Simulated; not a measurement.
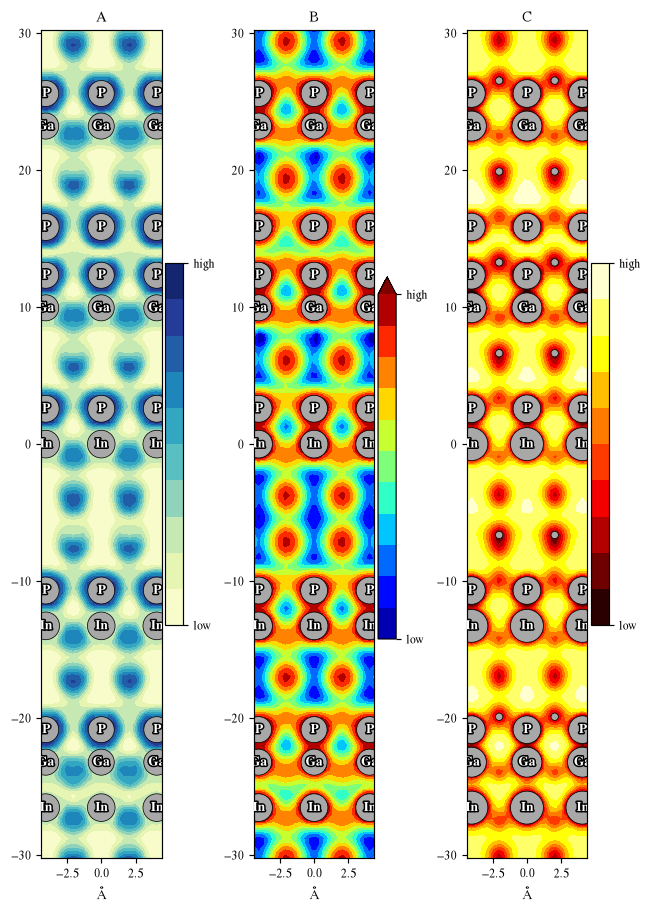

InGaP2: 3 fields on the (100) plane of the conventional cell, with unlabelled colour scales. Grey discs cover the atomic cores.

Space group R3m (the run itself found Cm); a cell that goes back to a database of computed crystals (as listed there, or changed since), not necessarily the ambient phase; computed pressure about −4 GPa in this cell.

Theory: DFT LDA, scalar-relativistic, plane waves, PAW.

```
In Ga P
1.0
     4.05474    0.00000    0.00000
    -2.02737    3.51151    0.00000
     0.00000    0.00070   59.70908
In Ga P
9 9 18
Direct
  0.33333 0.66667 0.75618
  0.66667 0.33333 0.42285
  0.00000 0.00000 0.08952
  0.33332 0.66664 0.53396
  0.99999 0.99998 0.86729
  0.66666 0.33331 0.20063
  0.66664 0.33329 0.97841
  0.33331 0.66662 0.31174
  0.99998 0.99996 0.64507
  0.33332 0.66663 0.92284
  0.66665 0.33330 0.58951
  0.99998 0.99997 0.25617
  0.33334 0.66668 0.36729
  0.00001 0.00001 0.70062
  0.66667 0.33334 0.03395
  0.66666 0.33332 0.81173
  0.33333 0.66666 0.14506
  0.99999 0.99999 0.47840
  0.33331 0.66663 0.96263
  0.66665 0.33329 0.62929
  0.99998 0.99996 0.29596
  0.33333 0.66667 0.40707
  0.00000 0.00000 0.74040
  0.66667 0.33334 0.07374
  0.66666 0.33331 0.85152
  0.33332 0.66665 0.18485
  0.99999 0.99998 0.51818
  0.33333 0.66666 0.79942
  0.66666 0.33332 0.46609
  0.00000 0.99999 0.13275
  0.33332 0.66664 0.57720
  0.99998 0.99997 0.91053
  0.66665 0.33330 0.24387
  0.66667 0.33335 0.68831
  0.33334 0.66668 0.02164
  0.00001 0.00001 0.35498
```

The panels show electron localisation function, electrostatic potential energy of an electron and valence pseudo-density in some order. Assign them.

Panel A: electron localisation function. Panel B: valence pseudo-density. Panel C: electrostatic potential energy of an electron (low next to the atoms, rising into the space between them). From the grid: Ga–P (2.38 Å): ρ at the midpoint is about 0.54 e/Å³; the ELF peaks at about 0.90 in the valence shell of P, 0.7 Å from its nucleus, and is about 0.75 at the midpoint. In–P (2.58 Å): the density is about 0.43 e/Å³ at the midpoint; the ELF peaks at about 0.90 in the valence shell of P, 0.7 Å from its nucleus, and is about 0.55 at the midpoint.

The LDA single point behind this (12 atoms in its input) took 73 s of wall time on 2 threads of Arm Neoverse V1, with a peak memory of 0.92 GiB. Launch command: `dft run input.yaml --threads 2 --pin off --max-ram 5120MiB --backend cpu --events-out ev --progress --plain --runs-dir out`. The host was shared, and the program was a development build.
